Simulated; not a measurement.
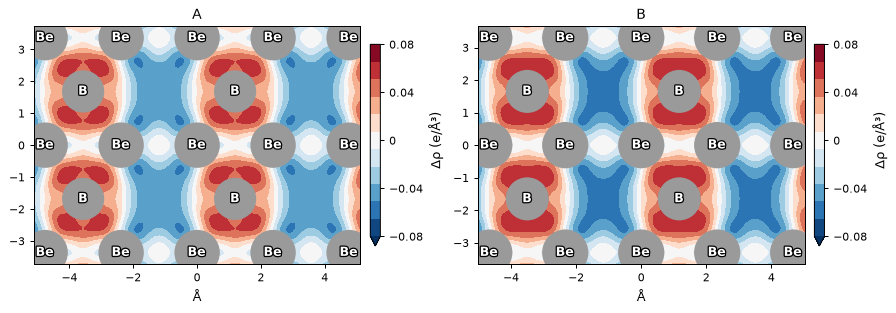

Be₂B: deformation density on the (011) plane of the conventional cell at two volumes, with the same fractional coordinates and one colour scale. Grey discs cover the cores. Panel A has 106 % of the volume of panel B.

Space group Fm-3m.

All numbers below come from DFT r2SCAN, scalar-relativistic, plane waves, PAW.

How do bonds, bonding charge and pressure respond to this change of volume?

From B to A, B–Be goes from 2.02 to 2.06 Å, and Δρ at its midpoint from +0.061 to +0.058 e/Å³.
- The pressure is −9 GPa in B and −15 GPa in A.
- The rearranged charge is 0.12 e an atom in B and 0.12 e in A.

Run times: of two timed runs behind this (inputs of 3 atoms), the shorter took 25 s of wall time and the longer 26 s, on one thread of Intel Xeon Platinum 8375C (Ice Lake). The hosts were shared, and the program was a development build.
